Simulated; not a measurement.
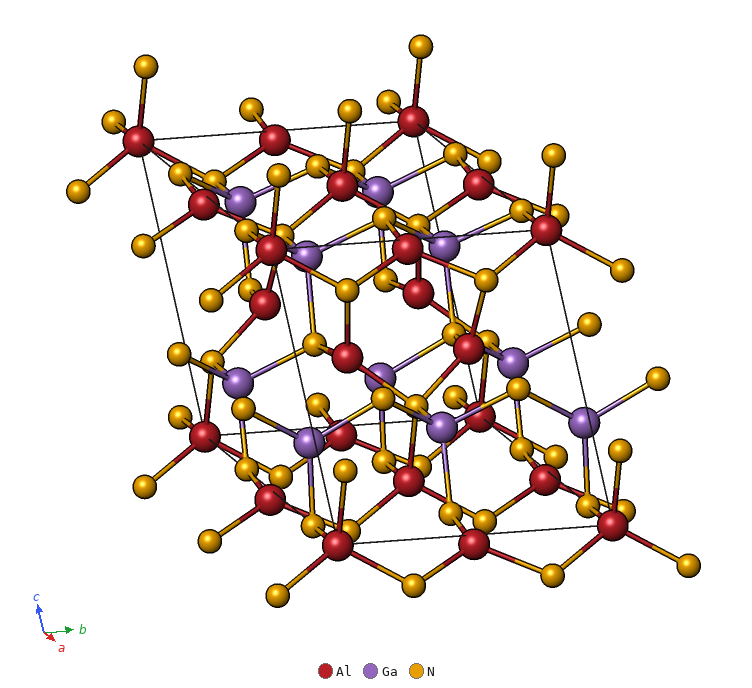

Ball-and-stick drawing of the structure, looking slightly off an axis. The lines enclose the conventional unit cell; boundary atoms appear with their images. Some atoms of the next cells are drawn as well.

Cell parameters: a = 10.286 Å, b = 6.344 Å, c = 7.526 Å, α = 90.00°, β = 133.11°, γ = 90.00°.

A stick is drawn for Al–N up to 2.34 Å, Ga–N up to 2.42 Å (cut-off distances).

The composition is Al4Ga4N7.

What lattice type does the structure have?

Answer. Base-centred monoclinic.

Describe the connectivity.

Answer. The bonds build a three-dimensional framework.

Origin of the cell: a structure listed in the Materials Project. Later steps of the study changed the cell or its atoms. An electronic-structure calculation with the program was run on it.

The PBE path search behind this (15 atoms in its input) needed 3.3 min of wall time on 4 threads of Arm Neoverse V1, with a peak memory of 0.98 GiB. The host was shared with other jobs. The program was a development build.
